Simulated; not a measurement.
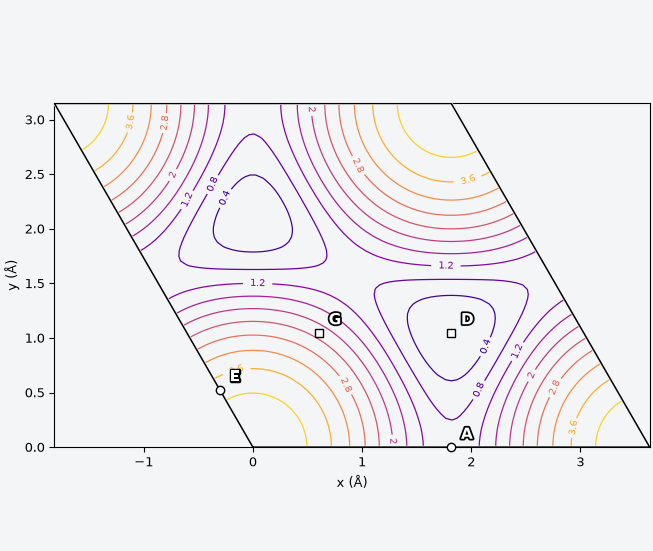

A bilayer of two ZrBrN sheets (12 atoms in the cell). The upper layer of a bilayer is slid over the lower one; relaxed at each slide: the heights of all atoms; the origin of the map has Br7 above Br6. Places are given modulo a cell vector. The map is drawn in real space over the plane of the slide. The grid has 6 × 6 points; 10 points were computed and 26 follow by symmetry. Energies are in meV/Å², from the lowest grid point. The calculation used DFT PBE+D3(BJ), scalar-relativistic, plane waves, PAW. Settings: cutoff 420 eV, k-mesh 9×9×1, gaussian smearing 0.05 eV, no spin polarisation.

Drawn: contour lines labelled in meV/Å², the outline of one cell of the plane, lettered points. Between grid points the surface is interpolated.

> Is E the lowest point of the computed grid?

No. E lies 3.82 meV/Å² above the lowest grid point, which is at (4/6, 2/6) of the cell vectors.

> What kind of point is each of A, D, G: minimum, saddle, maximum or slope?

A: saddle point; D: minimum; G: on a slope. (In these two coordinates alone; a stationary point may lie a little off the grid point.)

> Rank the lettered points by energy, lowest first.

D (0.00 meV/Å²), A (0.90 meV/Å²), G (2.23 meV/Å²), E (3.82 meV/Å²).

Cost: a run of the calculation behind this (12 atoms in its input) took 2 h of wall time on one thread of Arm Neoverse N1. The command was `dft run input.yaml --threads 1 --pin off --max-ram 3072MiB --backend cpu --events-out ev --progress --plain --runs-dir out`. The host was shared with other jobs. The program was a development build.
